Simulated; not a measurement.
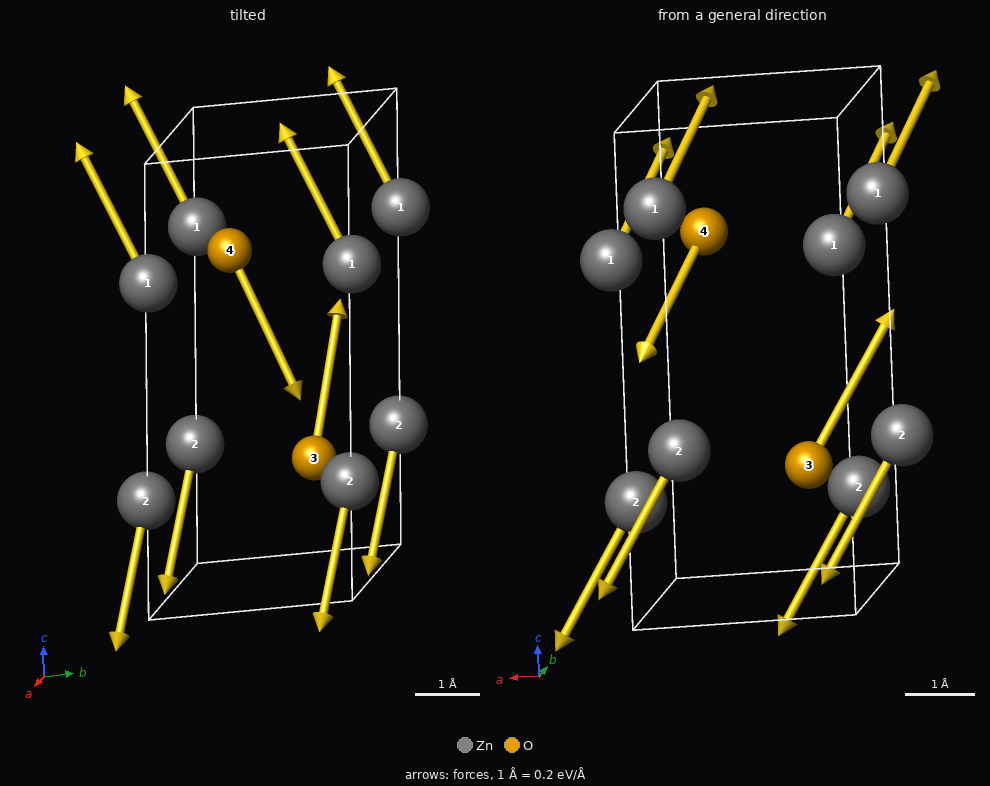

A spheres-only rendering, viewed slightly off an axis and from a general direction. The outline marks the simulation cell. The arrows are the computed forces on the atoms.

System: ZnO. Level of theory and settings: DFT PBEsol, scalar-relativistic, plane waves, PAW, plane-wave cutoff 420 eV, 9×9×4 k-mesh, Gaussian smearing of 0.02 eV, no spin polarisation.

Judging by the arrows, is the geometry relaxed?

No. The atoms still feel forces of up to about 0.46 eV/Å, far above a usual threshold of 0.01 to 0.03 eV/Å.

How big are the forces on each element on average?

Mean magnitudes: about Zn 0.41 eV/Å, O 0.46 eV/Å.

Its origin is a structure listed in the Materials Project. The cell was then strained or its atoms displaced on purpose. It was run through an electronic-structure code as a DFT input.

Run time: the PBEsol single point behind this (4 atoms in its input) took 13 s of wall time on one thread (processor not recorded). The program was a development build.
